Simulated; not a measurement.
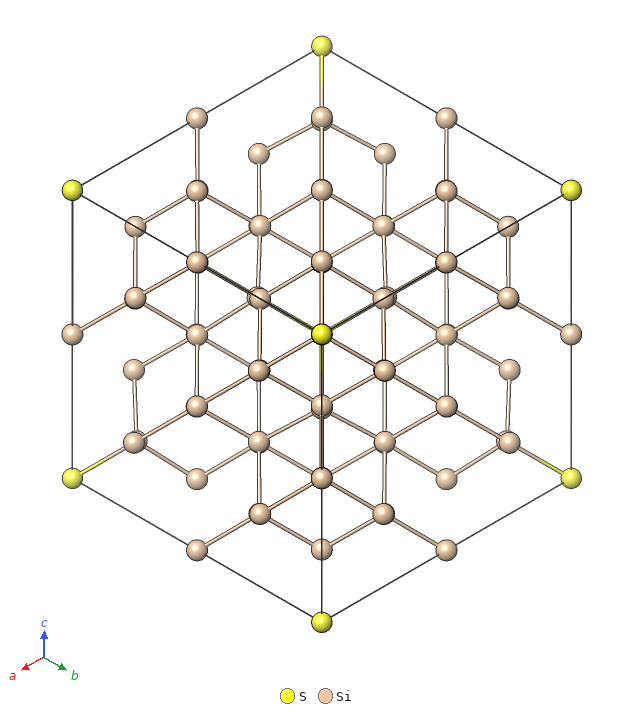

Shown here is a ball-and-stick view of the crystal, taken along [111]. The drawn cell (a repeat of the simulation cell) is outlined; an atom on or near a face, edge or corner is repeated at each equivalent position.

The cell is given by a = 10.80 Å, b = 10.80 Å, c = 10.80 Å, α = 90.00°, β = 90.00°, γ = 90.00°.

The bonds drawn are S–Si up to 2.51 Å, Si–Si up to 2.58 Å (cut-off distances).

The composition is Si31S.

**How many neighbours does S have, and of what kind?**

Four Si in a tetrahedral arrangement at about 2.4 Å.

**In how many dimensions do the bonds extend?**

The bonds build a three-dimensional framework.

Origin of the cell: a structure listed in the Materials Project, repeated into a supercell with a point defect put in. The atoms were relaxed in a fixed cell with the program, DFT LDA, scalar-relativistic, plane waves, PAW.

Run time: the LDA relaxation behind this (32 atoms in its input) took 6.9 min (wall time) on 4 threads of Arm Neoverse V1, with a peak memory of 2.3 GiB. The host was shared with other jobs. The program was a development build.
